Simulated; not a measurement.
Consider MgPH₁₆NO₁₀.

MgPH₁₆NO₁₀, 58 atoms, a = 6.84 Å, b = 5.94 Å, c = 11.02 Å, α = 90.00°, β = 90.00°, γ = 90.00°.

Space group Pmn2₁.

All numbers below come from DFT LDA, scalar-relativistic, plane waves, PAW.

Q: What can the converged valence pseudo-density and electron localisation function tell about the bonding?

A: O–H (1.00 Å): ρ is about 3.6 e/Å³ halfway; the ELF climbs to about 0.95 towards the hydrogen, as it does in any bond to H; an ordinary covalent bond to hydrogen.
N–H (1.05 Å): ρ is about 2.8 e/Å³ halfway; the ELF climbs to about 1 towards the hydrogen; an ordinary covalent bond to hydrogen.
P–O (1.54 Å): ρ is about 1.8 e/Å³ halfway; the ELF peaks at about 0.85 between the atoms (a short, strongly polar bond).
Mg–O (2.12 Å): ρ at the midpoint is about 0.31 e/Å³; the ELF peaks at about 0.90 in the valence shell of O, 0.8 Å from its nucleus, and is about 0.35 at the midpoint; an ionic contact with no shared pair.

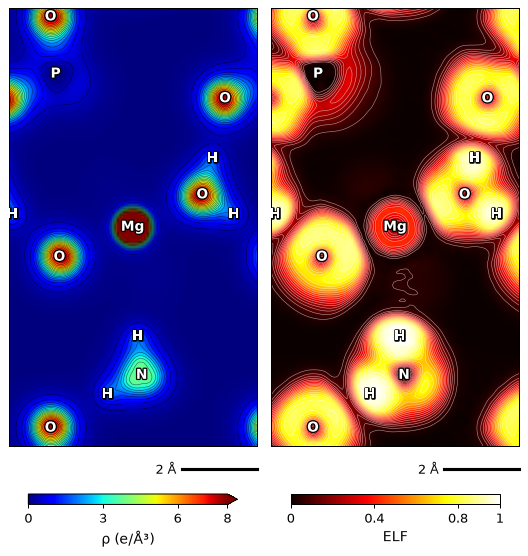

Computed valence pseudo-density and electron localisation function on the (100) plane of the conventional cell, in this order. 

The LDA cell relaxation behind this (58 atoms in its input) needed 5.1 min (wall time) on 8 threads of Arm Neoverse V1, with a peak memory of 3.1 GiB. Command: `dft run input.yaml --threads 8 --pin off --max-ram 22528MiB --backend cpu --events-out ev --progress --plain --runs-dir out`. The host was shared with other jobs. The program was a development build.
